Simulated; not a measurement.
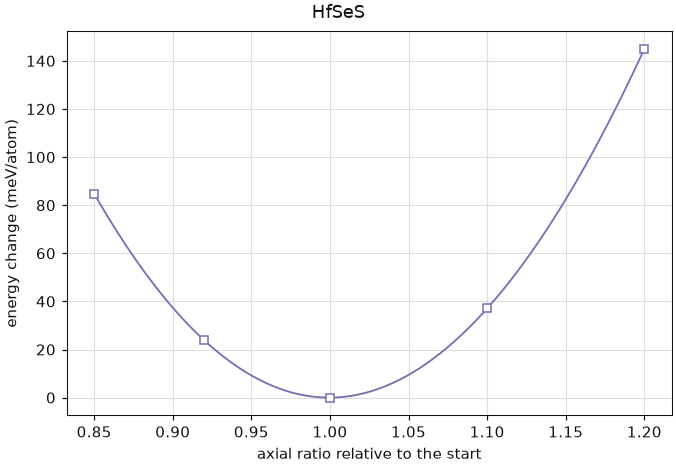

The figure shows the energy change against relative axial ratio for HfSeS, space group P3m1 (No. 156).

Starting cell:
```
CELL_PARAMETERS angstrom
3.70204 0.00000 0.00000
-1.85102 3.20606 0.00000
0.00000 0.00000 6.28316
ATOMIC_POSITIONS crystal
Hf 0.66667 0.33333 0.98812
Se 0.00000 0.00000 0.24248
S 0.33333 0.66667 0.76939
```

Calculation: deformation of a crystal at fixed volume, lengths along the axis scaled against those across it, fractional coordinates fixed, by plane-wave density functional theory with PAW datasets, free energies less that of the undisturbed cell, pressure positive in compression; scalar-relativistic. Level: r2SCAN, no spin polarisation.

```csv
setting,value
wave cutoff,500 eV
k mesh,9×9×6
occupations,Gaussian
smearing width,0.05 eV
k shift,"(0, 0, 0) (mesh steps)"
start,as given
path,axial
axis direction,"(0, 0, 1) (Cartesian unit vector)"
```

From this curve and the settings, what does the calculation give for the pressure and gap on the k mesh at the same points?

The pressure rises from −1.239 GPa at relative axial ratio 0.85 to 1.516 GPa at 1.20, and changes sign near 0.94. The gap on the k mesh is zero at relative axial ratio 1.20 and open elsewhere, at most 1.356 eV at 0.92.

```json
{"axial ratio relative to the start": "0.85", "pressure (GPa)": "-1.239", "gap on the k mesh (eV)": "1.236"}
{"axial ratio relative to the start": "0.92", "pressure (GPa)": "-0.216", "gap on the k mesh (eV)": "1.356"}
{"axial ratio relative to the start": "1.00", "pressure (GPa)": "0.655", "gap on the k mesh (eV)": "1.134"}
{"axial ratio relative to the start": "1.10", "pressure (GPa)": "1.377", "gap on the k mesh (eV)": "0.514"}
{"axial ratio relative to the start": "1.20", "pressure (GPa)": "1.516", "gap on the k mesh (eV)": "0.000"}
```

Caveats: gap closes along the scan on a mesh chosen for the insulator; odd k mesh can miss points on the zone edge; reference crystal is not relaxed; the atomic fractions, and in a volume scan the shape, are frozen while scaling, which makes layered, chain and framework solids too stiff.

Time and hardware: 5 of the runs behind this (r2SCAN single point; inputs of 3 atoms) took 22 to 27 s of wall time each (median 24 s), on one thread (processor not recorded). Launch command: `dft run input.yaml --threads 1 --pin off --max-ram 1228MiB --backend cpu --events-out ev --progress --plain --runs-dir out`. The program was a development build.
